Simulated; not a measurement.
# Ti: a changed input and its effect

System: Ti (Im-3m, 1 atom in the cell).
Method of run A: DFT PBE, scalar-relativistic, plane waves, PAW, spin-polarised.

The structure derives from an entry of the Crystallography Open Database. Text and figures count atoms from 1; the logs count them from 0 in places.

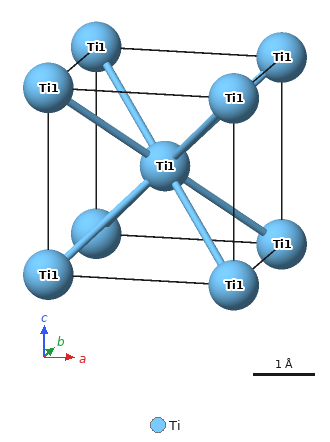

**Figure 1.** The structure (ball-and-stick view of the cell 2 times as large as that of the calculation, set on its symmetry axes, seen slightly off an axis; atoms are numbered from 1 in the order of the input).

Input file, run A:
```yaml
crystal:
  lattice:
    - [-1.5773836419, 1.5773836419, 1.5773836419]
    - [1.5773836419, -1.5773836419, 1.5773836419]
    - [1.5773836419, 1.5773836419, -1.5773836419]
  atoms:
    - { symbol: Ti, position: [0.0, 0.0, 0.0], spin: 0.8 }
basis:
  ecutwfc: 520.0
kpoints:
  mp_grid: { grid: [22, 22, 22] }
hamiltonian:
  xc: pbe
scf:
  occupations: { method: gaussian, width: 0.15 }
  lower_state_search: "off"
output:
  forces: true
  stress: true
  eigenvalues: true
  populations: true
magnetization:
  spin_polarized: true
  initial_magnetization: 0.8
  spin_locking: { lock_magnetization: hard }
```

Command:
```bash
dft run input.yaml --threads 1 --pin off --max-ram 2048MiB --backend cpu --events-out ev --progress --plain --runs-dir out
```

Hardware: 1 thread of AMD EPYC (Zen 4), 10 GiB of memory available, shared host.

Output, shortened to warnings, some set-up lines, iterations and results (run A):
```
Warning: output.stress: scf.convergence.dr2_threshold = 1e-7 eV (the SCF's general default) is looser than the 1e-10 eV advised for a printed stress (1e-10 eV for each atom of the cell: 1). What an SCF threshold leaves in a stress goes as its square root, and in the free energy as the threshold itself, and one threshold admits the most on a small cell: of the crystals measured, under no hybrid …
Basis set: ecut = 520 eV, 429 PW (Γ), exchange–correlation on 48×48×48 points (8 copies of the dense FFT grid, shifted against one another)
Symmetry: 48 space group operations
k-points: 328 of 10648
Initial density: superposition of atomic densities (chi_scale 0.1, normalization cell)
[...]
SCF iter   1: F=—  HF=-2499.567357 eV  |F-HF|=—  |Δ(HF+E_count)|=         —  Δρ=4.72e-2 (↑4.72e-2 ↓1.15e-2)  dr2=4.04e-1  dr2_m=8.36e-2  M=0.800 μB ∫|m|=0.800 μB  β_m=0.30  …
SCF iter   2: F=—  HF=-2499.464625 eV  |F-HF|=—  |Δ(HF+E_count)|=   1.03e-1  Δρ=2.19e-2 (↑2.19e-2 ↓1.30e-2)  dr2=3.94e-2  dr2_m=3.84e-2  M=0.800 μB ∫|m|=0.800 μB  β_m=0.39  …
SCF iter   3: F=—  HF=-2499.473408 eV  |F-HF|=—  |Δ(HF+E_count)|=   8.78e-3  Δρ=9.58e-3 (↑7.90e-3 ↓9.58e-3)  dr2=1.55e-3  dr2_m=1.02e-2  M=0.800 μB ∫|m|=0.800 μB  β_m=0.66  …
SCF iter   4: F=—  HF=-2499.481906 eV  |F-HF|=—  |Δ(HF+E_count)|=   8.50e-3  Δρ=7.24e-4 (↑7.24e-4 ↓4.98e-4)  dr2=2.70e-5  dr2_m=3.94e-5  M=0.800 μB ∫|m|=0.800 μB  β_m=0.79  …
SCF iter   5: F=—  HF=-2499.481963 eV  |F-HF|=—  |Δ(HF+E_count)|=   5.72e-5  Δρ=1.62e-4 (↑1.22e-4 ↓1.62e-4)  dr2=2.97e-6  dr2_m=2.27e-6  M=0.800 μB ∫|m|=0.800 μB  β_m=0.89  …
SCF iter   6: F=—  HF=-2499.481969 eV  |F-HF|=—  |Δ(HF+E_count)|=   6.05e-6  Δρ=3.80e-5 (↑2.85e-5 ↓3.80e-5)  dr2=1.01e-7  dr2_m=1.34e-7  M=0.800 μB ∫|m|=0.800 μB  β_m=0.95  …
SCF iter   7: F=-2499.481969 eV  HF=-2499.481969 eV  |F-HF|=5.34e-9  |Δ(HF+E_count)|=   4.38e-7  Δρ=8.85e-6 (↑8.85e-6 ↓5.68e-6)  dr2=7.51e-9  dr2_m=5.99e-9  M=0.800 μB …
SCF iter   8: F=-2499.481969 eV  HF=-2499.481969 eV  |F-HF|=1.78e-10  |Δ(HF+E_count)|=   1.60e-8  Δρ=9.50e-7 (↑9.50e-7 ↓7.45e-7)  dr2=1.26e-11  dr2_m=1.02e-10  M=0.800 μB …
SCF 1 converged in 8 iterations: F = -2499.481969 eV  dr2 = 1.26e-11
SCF converged after 8 iterations
Stability checked in part: among states of this total moment the steps that led to this state did not find it unstable. No probe was made; neither looks for a lower state of another moment (fixed_total_moment; see scf.lower_state_search)
Magnetization: 0.8000 μB (6.4000 up, 5.6000 down)
Absolute magnetization: 0.8000 μB (∫|ρ↑−ρ↓|, with the PAW one-centre terms)
Spin contamination: 0.0008 ħ² per cell (⟨S²⟩ above its minimum at these occupations)
Per-site moments (μB) at R_I (Å): [(0.5729081855791611, 1.1269948019545182)]
Free energy (F): -2499.481969 eV
Harris-Foulkes:  -2499.481969 eV  (|F-HF|=1.78e-10)
Internal energy: -2499.458689 eV  (E = F + TS)
E sigma→0 (E₀):  -2499.470329 eV
Entropy (-TS):   -0.023281 eV (-23.281 meV/atom)
Fermi energy:    14.777982 (↑ 14.856243, ↓ 14.699721) eV
--- Per-component energies (eV) ---
  E_band       = -135.433019
  E_kinetic    = 275.679524
  E_local      = -757.816094  (includes V_loc(G=0)·N_el)
  E_nonlocal   = 8.789075
  E_hartree    = 316.611378
  E_xc         = -98.394736
  E_vxc        = -123.203951  (∫ρ·V_xc dr)
  E_paw        = -1048.339727  (= ΣΔE_a)
  E_vpaw       = -172.104262  (= ΣTr[D̂ρ^β])
  E_aug_tail   = 0.000061  (compensation charges beyond the density's cutoff)
  E_ewald      = -1195.988169
  E_smearing   = -0.023281  (= −TS)
  E_closure    = 0.000000  (closes the sum)
  Σ components = -2499.481969   (vs F -2499.481969, Δ=0.00e0)
--- Forces (eV/Å), atoms counted from 1 ---
  atom   1  Ti    -0.00000000     0.00000000    -0.00000000
  max |Σ_I F_I| component: 6.78e-32 eV/Å
--- Stress (GPa, compression-positive) ---
       13.834096      -0.000000       0.000000
       -0.000000      13.834096       0.000000
       -0.000000      -0.000000      13.834096
  P = ⅓ Tr σ = 13.8341 GPa (138.341 kbar)
--- Löwdin populations: 1 site ---
  site symbol       q [e]    m [muB]
     0     Ti     11.8867     0.7539
  spilling = 0.009441 (of n_electrons = 12.000000)
```

The input of run B differs as follows (lines with − go, lines with + come):
```diff
-    - { symbol: Ti, position: [0.0, 0.0, 0.0], spin: 0.8 }
+    - { symbol: Ti, position: [0.0, 0.0, 0.0], spin: 0.9 }
-  initial_magnetization: 0.8
+  initial_magnetization: 0.9
```

What does this change do to the results?

The total moment is fixed by the input in run A and run B, so the state need not be the lowest. With the same functional and potentials, run B lies 8.3 meV per atom higher. The net moment of the cell goes from 0.80 to 0.90 μB. The pressure goes from 13.83 to 14.34 GPa. The number of SCF iterations is the same.

Output, shortened to warnings, some set-up lines, iterations and results (run B):
```
Warning: output.stress: scf.convergence.dr2_threshold = 1e-7 eV (the SCF's general default) is looser than the 1e-10 eV advised for a printed stress (1e-10 eV for each atom of the cell: 1). What an SCF threshold leaves in a stress goes as its square root, and in the free energy as the threshold itself, and one threshold admits the most on a small cell: of the crystals measured, under no hybrid …
Basis set: ecut = 520 eV, 429 PW (Γ), exchange–correlation on 48×48×48 points (8 copies of the dense FFT grid, shifted against one another)
Symmetry: 48 space group operations
k-points: 328 of 10648
Initial density: superposition of atomic densities (chi_scale 0.1, normalization cell)
[...]
SCF iter   1: F=—  HF=-2499.543479 eV  |F-HF|=—  |Δ(HF+E_count)|=         —  Δρ=4.98e-2 (↑4.98e-2 ↓1.25e-2)  dr2=3.96e-1  dr2_m=1.06e-1  M=0.900 μB ∫|m|=0.900 μB  β_m=0.30  …
SCF iter   2: F=—  HF=-2499.449355 eV  |F-HF|=—  |Δ(HF+E_count)|=   9.41e-2  Δρ=2.39e-2 (↑2.39e-2 ↓1.48e-2)  dr2=3.95e-2  dr2_m=4.85e-2  M=0.900 μB ∫|m|=0.900 μB  β_m=0.40  …
SCF iter   3: F=—  HF=-2499.463540 eV  |F-HF|=—  |Δ(HF+E_count)|=   1.42e-2  Δρ=1.02e-2 (↑8.70e-3 ↓1.02e-2)  dr2=1.44e-3  dr2_m=1.22e-2  M=0.900 μB ∫|m|=0.900 μB  β_m=0.65  …
SCF iter   4: F=—  HF=-2499.473548 eV  |F-HF|=—  |Δ(HF+E_count)|=   1.00e-2  Δρ=7.31e-4 (↑7.31e-4 ↓5.55e-4)  dr2=2.68e-5  dr2_m=4.36e-5  M=0.900 μB ∫|m|=0.900 μB  β_m=0.79  …
SCF iter   5: F=—  HF=-2499.473621 eV  |F-HF|=—  |Δ(HF+E_count)|=   7.24e-5  Δρ=1.71e-4 (↑1.36e-4 ↓1.71e-4)  dr2=2.67e-6  dr2_m=2.80e-6  M=0.900 μB ∫|m|=0.900 μB  β_m=0.89  …
SCF iter   6: F=—  HF=-2499.473629 eV  |F-HF|=—  |Δ(HF+E_count)|=   7.99e-6  Δρ=4.21e-5 (↑3.06e-5 ↓4.21e-5)  dr2=1.13e-7  dr2_m=1.65e-7  M=0.900 μB ∫|m|=0.900 μB  β_m=0.95  …
SCF iter   7: F=-2499.473629 eV  HF=-2499.473629 eV  |F-HF|=3.31e-9  |Δ(HF+E_count)|=   5.41e-7  Δρ=9.70e-6 (↑9.70e-6 ↓5.69e-6)  dr2=1.05e-8  dr2_m=6.35e-9  M=0.900 μB …
SCF iter   8: F=-2499.473629 eV  HF=-2499.473629 eV  |F-HF|=1.76e-10  |Δ(HF+E_count)|=   1.58e-8  Δρ=9.27e-7 (↑9.27e-7 ↓7.46e-7)  dr2=8.17e-12  dr2_m=1.00e-10  M=0.900 μB …
SCF 1 converged in 8 iterations: F = -2499.473629 eV  dr2 = 8.17e-12
SCF converged after 8 iterations
Stability checked in part: among states of this total moment the steps that led to this state did not find it unstable. No probe was made; neither looks for a lower state of another moment (fixed_total_moment; see scf.lower_state_search)
Magnetization: 0.9000 μB (6.4500 up, 5.5500 down)
Absolute magnetization: 0.9000 μB (∫|ρ↑−ρ↓|, with the PAW one-centre terms)
Spin contamination: 0.0010 ħ² per cell (⟨S²⟩ above its minimum at these occupations)
Per-site moments (μB) at R_I (Å): [(0.6456419775567879, 1.1269948019545182)]
Free energy (F): -2499.473629 eV
Harris-Foulkes:  -2499.473629 eV  (|F-HF|=1.76e-10)
Internal energy: -2499.451291 eV  (E = F + TS)
E sigma→0 (E₀):  -2499.462460 eV
Entropy (-TS):   -0.022338 eV (-22.338 meV/atom)
Fermi energy:    14.784210 (↑ 14.873096, ↓ 14.695324) eV
--- Per-component energies (eV) ---
  E_band       = -135.411854
  E_kinetic    = 275.715397
  E_local      = -757.846699  (includes V_loc(G=0)·N_el)
  E_nonlocal   = 8.805681
  E_hartree    = 316.635843
  E_xc         = -98.417738
  E_vxc        = -123.235097  (∫ρ·V_xc dr)
  E_paw        = -1048.355667  (= ΣΔE_a)
  E_vpaw       = -172.122779  (= ΣTr[D̂ρ^β])
  E_aug_tail   = 0.000061  (compensation charges beyond the density's cutoff)
  E_ewald      = -1195.988169
  E_smearing   = -0.022338  (= −TS)
  E_closure    = 0.000000  (closes the sum)
  Σ components = -2499.473629   (vs F -2499.473629, Δ=0.00e0)
--- Forces (eV/Å), atoms counted from 1 ---
  atom   1  Ti    -0.00000000    -0.00000000     0.00000000
  max |Σ_I F_I| component: 5.14e-32 eV/Å
--- Stress (GPa, compression-positive) ---
       14.335076       0.000000       0.000000
        0.000000      14.335076      -0.000000
       -0.000000       0.000000      14.335076
  P = ⅓ Tr σ = 14.3351 GPa (143.351 kbar)
--- Löwdin populations: 1 site ---
  site symbol       q [e]    m [muB]
     0     Ti     11.8851     0.8487
  spilling = 0.009576 (of n_electrons = 12.000000)
```

The two runs side by side:

```tsv
quantity	run A	run B
outcome	converged	converged
free energy per atom (eV)	−2499.4820	−2499.4736
energy per atom, smearing taken to zero (eV)	−2499.4703	−2499.4625
gap on the mesh (eV)	0.00	0.00
net moment of the cell (μB)	0.80	0.90
absolute moment of the cell (μB)	0.80	0.90
pressure (GPa)	13.83	14.34
largest force (eV/Å)	0.000	0.000
SCF iterations	8	8
irreducible k-points	328	328
plane waves at Γ	429	429
wall time (shared host)	6.7 s	6.7 s
```

For both runs: Warnings: the SCF threshold is looser than advised for the printed stress. For run A: The cell is under a pressure of 13.8 GPa at this level, so it is not at its volume of zero pressure. For run B: The cell is under a pressure of 14.3 GPa at this level, so it is not at its volume of zero pressure.
